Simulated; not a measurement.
System: CaCd2P2.

Input

```
crystal:
  lattice:
    - [4.3124049488, 0.0, 0.0]
    - [-2.1562024744, 3.734652237, 0.0]
    - [0.0, 0.0, 7.0624019219]
  atoms:
    - { symbol: Ca, position: [0.0, 0.0, 0.0] }
    - { symbol: Cd, position: [0.3333333333, 0.6666666667, 0.6389582445] }
    - { symbol: Cd, position: [0.6666666667, 0.3333333333, 0.3610417555] }
    - { symbol: P, position: [0.3333333333, 0.6666666667, 0.2393591365] }
    - { symbol: P, position: [0.6666666667, 0.3333333333, 0.7606408635] }
basis:
  ecutwfc: 420
kpoints:
  mp_grid: { grid: [9, 9, 4] }
hamiltonian:
  xc: pbe
  pseudopotentials: { kind: paw }
scf:
  occupations: { method: gaussian, width: 0.05 }
output:
  forces: true
  stress: true
  eigenvalues: true
  write_density: true
  write_potential: true
  elf: true
  volumetric_format: npy
```

Run with:

```sh
dft run input.yaml --threads 1 --pin off --max-ram 2048MiB --backend cpu --events-out ev --progress --plain --runs-dir out
```

Below, planes, directions and counts refer to the conventional cell (a = 4.31 Å, b = 4.31 Å, c = 7.06 Å, α = 90.00°, β = 90.00°, γ = 120.00°).

Space group P-3m1.

Method: DFT PBE, scalar-relativistic, plane waves, PAW.

Q: What can the converged valence pseudo-density and electron localisation function tell about the bonding?

A: Cd–P (2.63 Å): ρ at the midpoint is about 0.36 e/Å³; the ELF peaks at about 0.85 in the valence shell of P, 0.8 Å from its nucleus, and is about 0.35 at the midpoint.
Ca–P (3.01 Å): ρ at the midpoint is about 0.16 e/Å³, with its minimum of 0.14 e/Å³ about 1.4 Å from Ca; the ELF peaks at about 0.85 in the valence shell of P, 0.9 Å from its nucleus, and is about 0.30 at the midpoint.
Cd–P (2.82 Å): ρ is about 0.26 e/Å³ halfway; the ELF peaks at about 0.80 in the valence shell of P, 0.8 Å from its nucleus, and drops to about 0.15 between the two atoms.

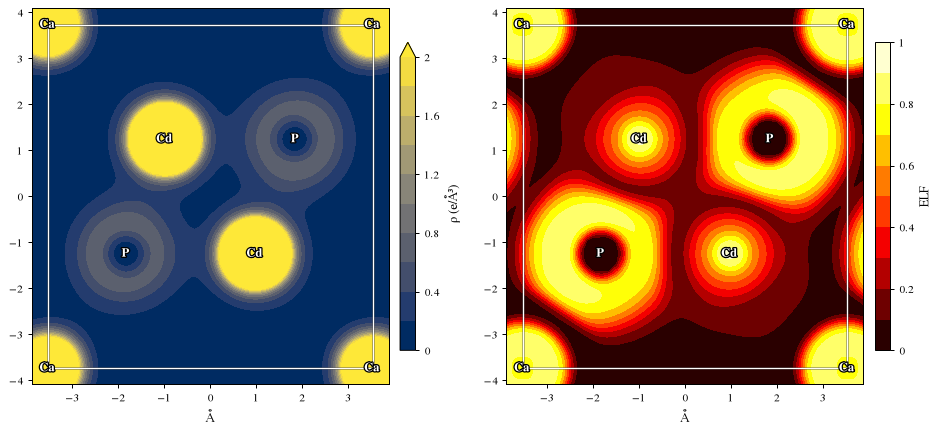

Computed valence pseudo-density and electron localisation function on the (110) plane of the conventional cell, in this order. 

Core electrons are frozen (PAW), and the valence fields are smoothed inside the atomic spheres.

Timing: the PBE single point behind this (5 atoms in its input) took 24 s of wall time on one thread of Arm Neoverse N1, with a peak memory of 0.42 GiB. The host was shared, and the program was a development build.
